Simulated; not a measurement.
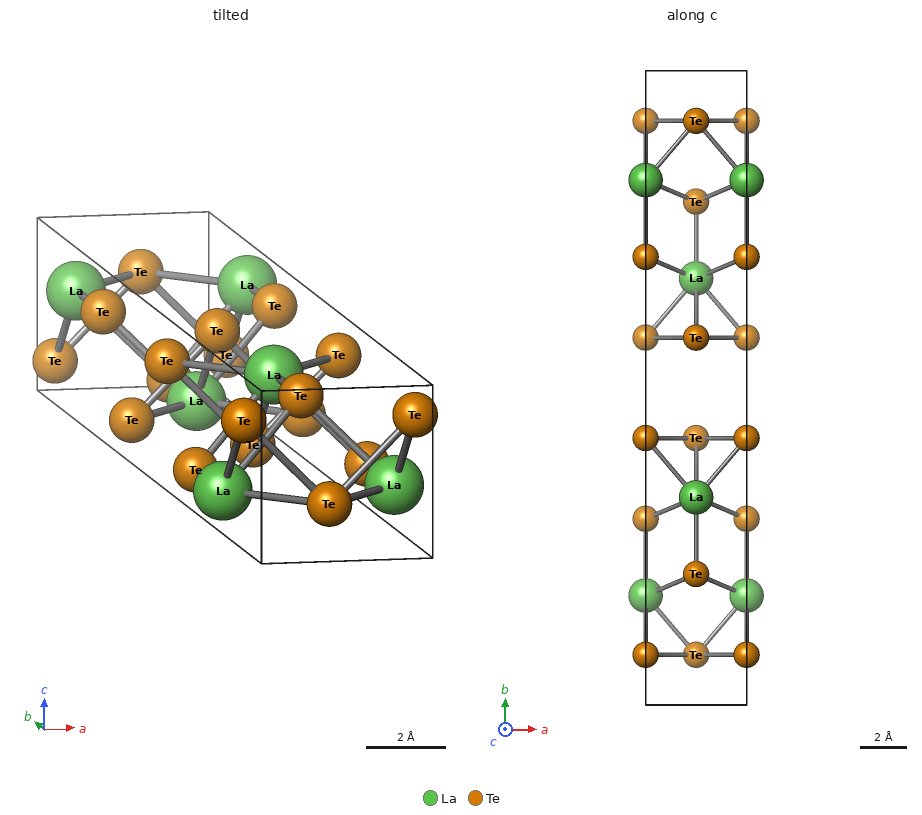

Drawn in the ball-and-stick manner and seen slightly off an axis and along the c axis. Atoms at the boundary of the conventional unit cell (the box) are drawn once for each face, edge or corner they touch.

LaTe3, space group Cmcm (No. 63), a = 4.438 Å, b = 27.878 Å, c = 4.438 Å, α = 90.00°, β = 90.00°, γ = 90.00°. The structure comes from a structure listed in the Materials Project. Earlier steps of the study may have refined or changed the cell and positions. The program was used for an electronic-structure calculation on it.

This one geometry was computed with an electronic-structure code (DFT, plane waves, PAW) at four levels of theory: LDA, r2SCAN, PBE with spin-orbit coupling and PBEsol.

Which level gives the highest pressure at this volume, and what does that say about its equilibrium volume?

Highest: r2SCAN (-0.1 GPa) and PBE with spin-orbit coupling (0.2 GPa), which points to the largest equilibrium volume. Lowest, with the smallest volume: LDA (-3.6 GPa). Levels within 0.5 GPa of each other can't be told apart.

How does the band gap change with the level of theory?

All levels give a metal.

Collect the results in a table.

| level | cutoff (eV) | k-mesh of the run's cell | gap (eV) | pressure (GPa) |
| --- | --- | --- | --- | --- |
| LDA | 420 | 6×6×6 | metal | -3.6 |
| r2SCAN | 500 | 6×6×6 | metal | -0.1 |
| PBE with spin-orbit coupling | 420 | 6×6×6 | metal | 0.2 |
| PBEsol | 420 | 6×6×6 | metal | -2.4 |

Gaps are taken on the k-mesh, the band path or extra points of each run.

Wall time of the runs with 8 atoms in the input: LDA single point, 16 s; PBEsol single point, 16 s; r2SCAN single point, 38 s; PBE single point with spin-orbit coupling, 4 min. They ran on 4 threads of AMD EPYC 7R43 (Zen 3). Launch command: `dft run input.yaml --threads 4 --pin off --max-ram 8192MiB --backend cpu --events-out ev --progress --plain --runs-dir out`. The times give a sense of scale, and aren't a controlled comparison. The hosts were shared with other jobs. The program was a development build.
